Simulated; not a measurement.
GaSb₃

The calculation's input:

```
crystal:
  lattice:
    - [0.0, 3.6103913101, 3.422650962]
    - [3.6103913101, 0.0, 3.422650962]
    - [3.6103913101, 3.6103913101, 0.0]
  atoms:
    - { symbol: Ga, position: [0.0, 0.0, 0.0] }
    - { symbol: Sb, position: [0.25, 0.25, 0.25] }
    - { symbol: Sb, position: [0.75, 0.75, 0.75] }
    - { symbol: Sb, position: [0.5, 0.5, 0.5] }
basis:
  ecutwfc: 420
kpoints:
  mp_grid: { grid: [10, 10, 10] }
hamiltonian:
  xc: pbesol
  pseudopotentials: { kind: paw, paw: { folder: soft_1 } }
scf:
  occupations: { method: gaussian, width: 0.15 }
output:
  forces: true
  stress: true
  eigenvalues: true
  write_density: true
  write_potential: true
  elf: true
  volumetric_format: npy
```

Launched as:

```sh
dft run input.yaml --threads 2 --pin off --max-ram 4096MiB --backend cpu --events-out ev --progress --plain --runs-dir out
```

Below, planes, directions and counts refer to the conventional cell (a = 5.11 Å, b = 5.11 Å, c = 6.85 Å, α = 90.00°, β = 90.00°, γ = 90.00°).

Space group I4/mmm; a cell that goes back to a database of computed crystals (as listed there, or changed since), not necessarily the ambient phase; computed pressure about 7 GPa in this cell; PAW files of the earlier set (soft_1).

Computed with DFT PBEsol, scalar-relativistic, plane waves, PAW.

**Predict the valence pseudo-density and electron localisation function between the atoms.**

Ga–Sb (3.07 Å): ρ is about 0.2 e/Å³ halfway; the ELF is about 0.40 at the midpoint.
Sb–Sb (3.07 Å): ρ is about 0.25 e/Å³ halfway; the ELF is about 0.45 at the midpoint.

**Does the calculation give a band gap?**

It is gapless in this calculation (a metal or semimetal).

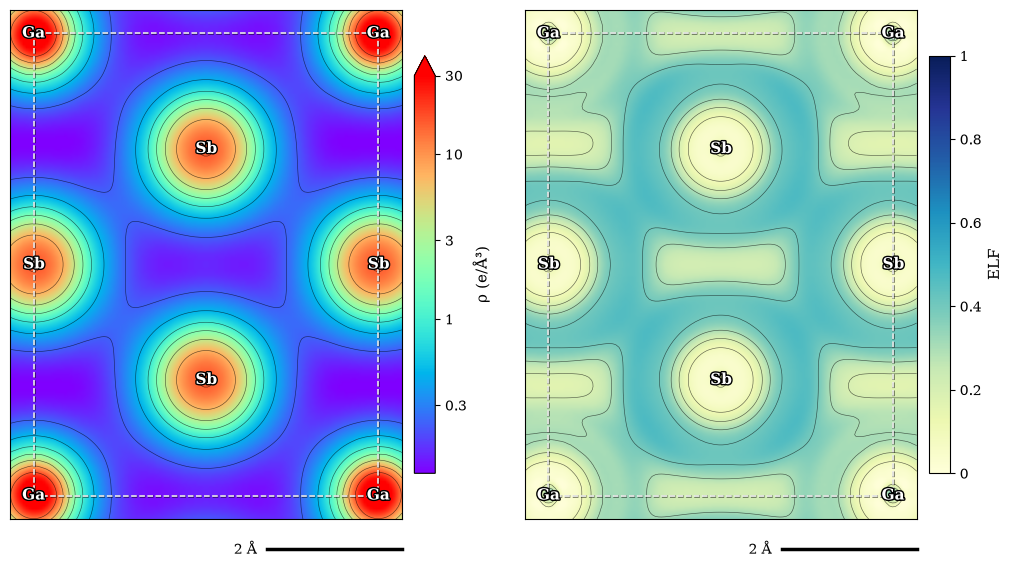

Computed valence pseudo-density and electron localisation function on the (010) plane of the conventional cell, in this order. 

In a PAW calculation such maps are meaningful between the atoms, not at the nuclei.

The PBEsol single point behind this (4 atoms in its input) took 23 s of wall time on 2 threads of Arm Neoverse N1, with a peak memory of 0.51 GiB. The host was shared, and the program was a development build.
